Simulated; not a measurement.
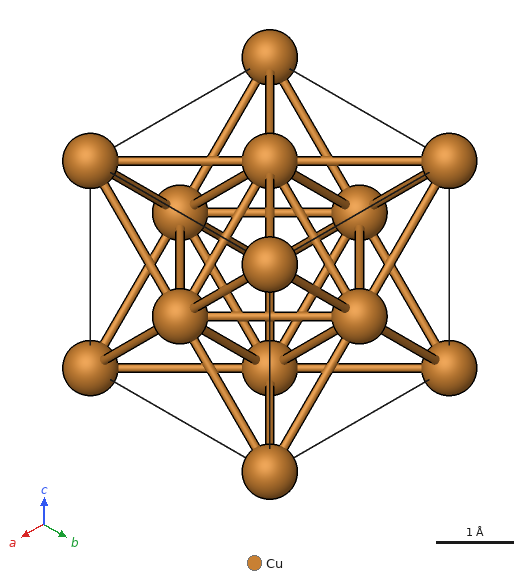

Drawn in the ball-and-stick manner and seen along [111]. Thin lines show the conventional unit cell, with boundary atoms drawn in all their periodic places.

Size of the cell: a = 3.33 Å, b = 3.33 Å, c = 3.33 Å, α = 90.00°, β = 90.00°, γ = 90.00°.

Bonds shown: Cu–Cu up to 2.63 Å (cut-off distances).

The composition is Cu.

To which lattice type does it belong?

Answer. Face-centred cubic.

How do the bonded atoms link up through the crystal?

Answer. The bonds build a three-dimensional framework.

Starting structure: a structure as deposited in the Crystallography Open Database. The cell was then strained or its atoms displaced on purpose. The program was used for an electronic-structure calculation on it.

At this level of theory the run's own cell isn't at rest (compressed, at 61 GPa), so its distances can differ from those at equilibrium, the more so the softer the solid.

Time and hardware: the r2SCAN single point behind this needed 10 s of wall time on one thread of Intel Xeon at 2.5 GHz (Skylake/Cascade Lake), with a peak memory of 0.38 GiB. The host was shared, so the time is rough. The program was a development build.
